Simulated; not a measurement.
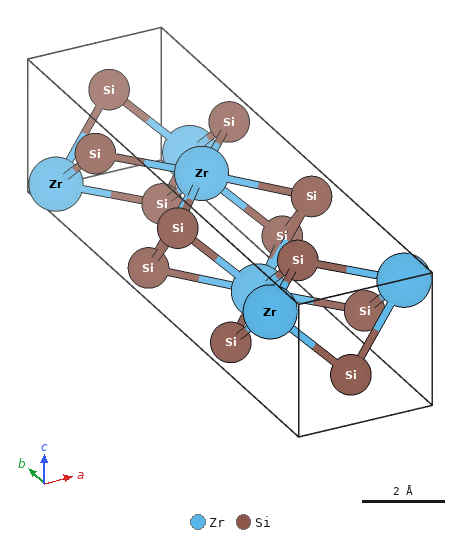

This is crystalline ZrSi₂ (set up in Cmcm). The picture is a ball-and-stick view of the conventional cell (2 times the calculation's cell), seen from a free direction. Lengths and directions refer to the drawn axes.

All numbers below come from DFT PBEsol, scalar-relativistic, plane waves, PAW. Set-up: plane-wave cutoff 420 eV; k-point mesh 10 × 10 × 10; occupations gaussian; smearing width 0.1 eV; no spin polarisation.

Change: Every silicon atom is replaced by phosphorus, which gives ZrP2. Cell and atoms are relaxed again (to zero pressure within 0.1 GPa, forces under 0.01 eV/Å).

The input:
```yaml
crystal:
  lattice:
    - [1.7510503643, -7.1078049583, 0.0]
    - [1.7510503643, 7.1078049583, 0.0]
    - [0.0, 0.0, 3.8277473373]
  atoms:
    - { symbol: Zr, position: [0.8922405611, 0.1077594389, 0.75] }
    - { symbol: Zr, position: [0.1077594389, 0.8922405611, 0.25] }
    - { symbol: P, position: [0.551725133, 0.448274867, 0.75] }
    - { symbol: P, position: [0.448274867, 0.551725133, 0.25] }
    - { symbol: P, position: [0.2472797601, 0.7527202399, 0.75] }
    - { symbol: P, position: [0.7527202399, 0.2472797601, 0.25] }
basis:
  ecutwfc: 420
kpoints:
  mp_grid: { grid: [10, 10, 10] }
hamiltonian:
  xc: pbesol
scf:
  occupations: { method: gaussian, width: 0.1 }
output:
  forces: true
  stress: true
  eigenvalues: true
relax:
  adjacent_minimum: "off"
  f_tol: 0.01
  max_steps: 60
  cell: { stress_tol: 0.1 }
```

Command:
```bash
dft run input.yaml --threads 1 --pin off --max-ram 2560MiB --backend cpu --events-out ev --progress --plain --runs-dir out
```

Question: What is the effect?

Answer: The volume per atom goes from 16.31 to 15.89 Å³. The volume changes by −2.6 %, with a 3.674 → 3.488 Å (−5.1 %), b 14.566 → 14.267 Å (−2.1 %), c 3.657 → 3.831 Å (+4.8 %). The space group stays Cmcm (No. 63).

Drawn alike, the variant:

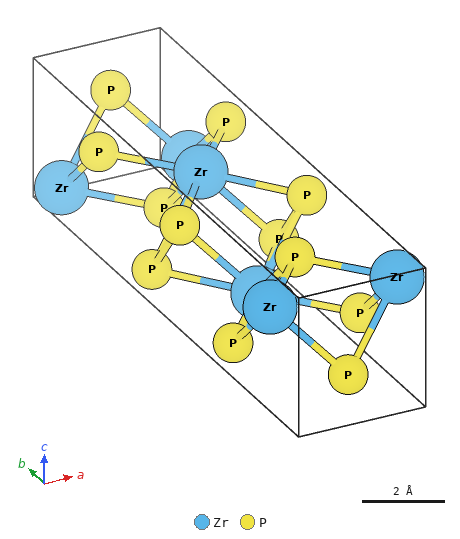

Of two of the runs behind this (PBEsol cell relaxation; inputs of 6 atoms), the shorter took 84 s of wall time and the longer 9 min, on one thread of Intel Xeon 6975P-C (Granite Rapids) or Intel Xeon at 2.5 GHz (Skylake/Cascade Lake). The hosts were shared with other jobs. The program was a development build.
